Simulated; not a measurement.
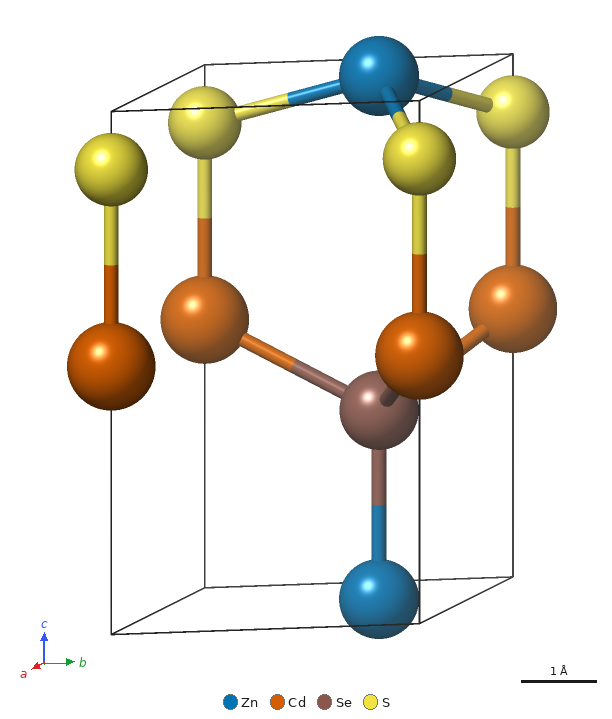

This ball-and-stick model is shown slightly off an axis. The edges of the conventional unit cell are marked.

Read off the composition.

ZnCdSeS. The cell holds 1 Zn, 1 Cd, 1 Se, 1 S, counting shared atoms by their share.

What kind of lattice is this?

Primitive hexagonal lattice; the crystal system is trigonal.

Which of the 230 space groups is it?

P3m1 (No. 156), with Zn on 1b, Cd on 1a, Se on 1b and S on 1a.

Describe the connectivity.

The bonds build a three-dimensional framework.

The model was built from a structure listed in the Materials Project. The cell was then strained or its atoms displaced on purpose. A calculation with the program used it as input.

At this level of theory the cell isn't at rest (stretched, at -6 GPa), so its distances can differ from those at equilibrium, the more so the softer the solid.

Cost: the HSE06 single point behind this (4 atoms in its input) took 3.9 min of wall time on 4 threads of Arm Neoverse N1, with a peak memory of 2.2 GiB. The host was shared, and the program was a development build.
